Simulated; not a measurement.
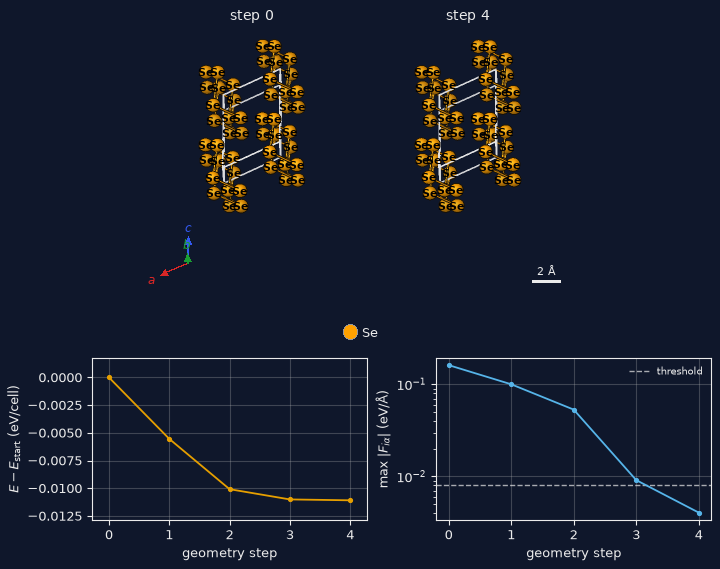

First and last geometry of a relaxation of a crystal of Se (set up in P-1), with the history of the run. A ball-and-stick model of the cell of the calculation, reduced to other axes, seen from a free direction. Lengths and directions refer to the drawn axes.

Case: uniaxial strain along c of -3.0 %; a, b and atoms relaxed.

Computed with an electronic-structure code, DFT PBEsol, scalar-relativistic, plane waves, PAW. Set-up: plane-wave cutoff 420 eV; k-point mesh 6 × 6 × 6; occupations gaussian; smearing width 0.02 eV; no spin polarisation; cell relaxed at fixed c, angles; force threshold 0.008 eV/Å; at most 40 steps.

Read the history and describe the run.

The run was cut off at its time limit before it had confirmed the relaxation, so the last structure need not be the relaxed one. The energy falls by 11.1 meV per cell of the calculation in 4 geometry steps. Largest force component: 0.16 eV/Å at the start, 0.0041 eV/Å at the end. Pressure: 0.88 GPa at the start and 0.70 GPa at the end. The largest moves relative to the cell, 0.020 Å, are those of Se atoms. The volume changes by −0.6 %, with a 4.591 → 4.582 Å (−0.2 %), b unchanged at 6.173 Å, c 6.371 → 6.332 Å (−0.6 %), β 104.4° → 103.9°, γ 103.3° → 103.6°. Among the contacts that change: Se–Se 2.406 → 2.440 Å, Se–Se 2.451 → 2.435 Å, Se–Se 2.430 → 2.439 Å. The space group stays P-1 (No. 2). Cost: 4.3 min on 1 thread of Arm Neoverse V2, on a shared host, peak memory 0.85 GiB.
